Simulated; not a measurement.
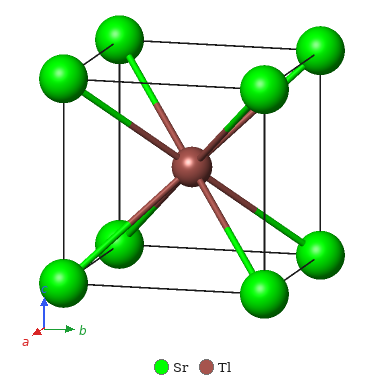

System: SrTl, space group Pm-3m (No. 221). The picture shows the conventional cell.

The given structure:
```
CELL_PARAMETERS angstrom
4.03200 0.00000 0.00000
0.00000 4.03200 0.00000
0.00000 0.00000 4.03200
ATOMIC_POSITIONS crystal
Sr 0.00000 0.00000 0.00000
Tl 0.50000 0.50000 0.50000
```

Computed with an electronic-structure code: volume and cell lengths of one structure relaxed by several density functionals; plane waves with PAW datasets, Γ-centred k mesh. All runs: no spin polarisation.

```json
{"setting": "occupations", "value": "Gaussian"}
{"setting": "smearing width", "value": "0.1 eV"}
```

The space group named is that of the starting cell.

What does the calculation give for the volume by functional? The cases: LDA; PBE+D3(BJ); PBE.

LDA gives 30.94 Å³/atom, PBE+D3(BJ) 33.00 Å³/atom and PBE 34.76 Å³/atom.

| functional | volume (Å³/atom) |
| --- | --- |
| LDA | 30.94 |
| PBE+D3(BJ) | 33.00 |
| PBE | 34.76 |

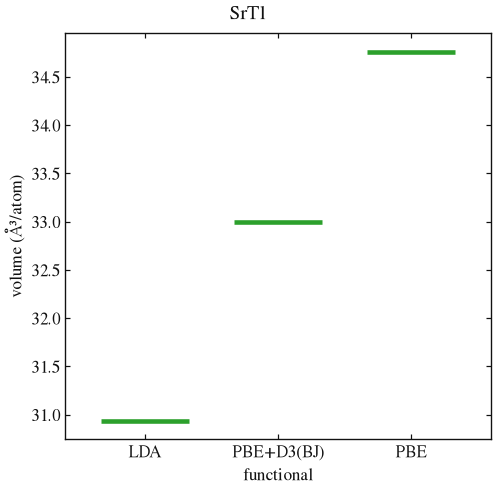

Timing: 3 of the runs behind this (inputs of 2 atoms) took 37 to 38 s of wall time each, on one thread of Intel Xeon at 2.5 GHz (Skylake/Cascade Lake). The hosts were shared, and the program was a development build.
